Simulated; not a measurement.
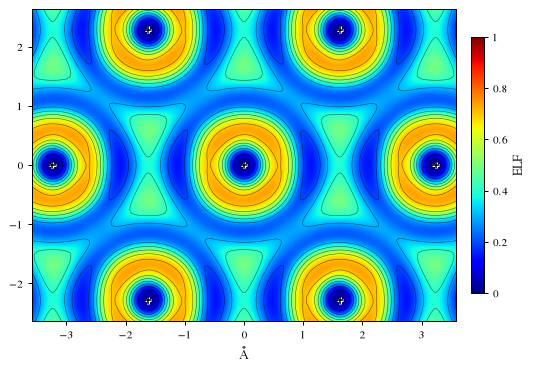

The electron localisation function on a plane through atoms (crosses mark nuclei in the plane).

All numbers below come from DFT, PBEsol, PAW with the program's default frozen-core files, scalar-relativistic.

Candidates:
A. Ta, a = 3.24 Å, b = 3.24 Å, c = 3.24 Å, α = 90.00°, β = 90.00°, γ = 90.00°. Space group Im-3m; computed pressure about 9 GPa in this cell; computed without spin polarisation.
B. ZnPt, a = 2.84 Å, b = 2.84 Å, c = 3.51 Å, α = 90.00°, β = 90.00°, γ = 90.00°. Space group P4/mmm; changed on purpose from its base cell (equal xx and yy strain of -1 %, PAW files); computed pressure about −2 GPa in this cell.

**Which system is this?**

Candidate A: Ta on the (011̄) plane of the conventional cell, which holds Ta. Ta–Ta (2.80 Å): the ELF is about 0.30 at the midpoint: no localised pair shows between them.

Of two timed runs behind this, the shorter took 2.5 s of wall time and the longer 7.6 s, on one thread of Intel Xeon Platinum 8259CL (Skylake/Cascade Lake) or Intel Xeon Platinum 8488C (Sapphire Rapids). The hosts were shared, so the times are rough. The program was a development build.
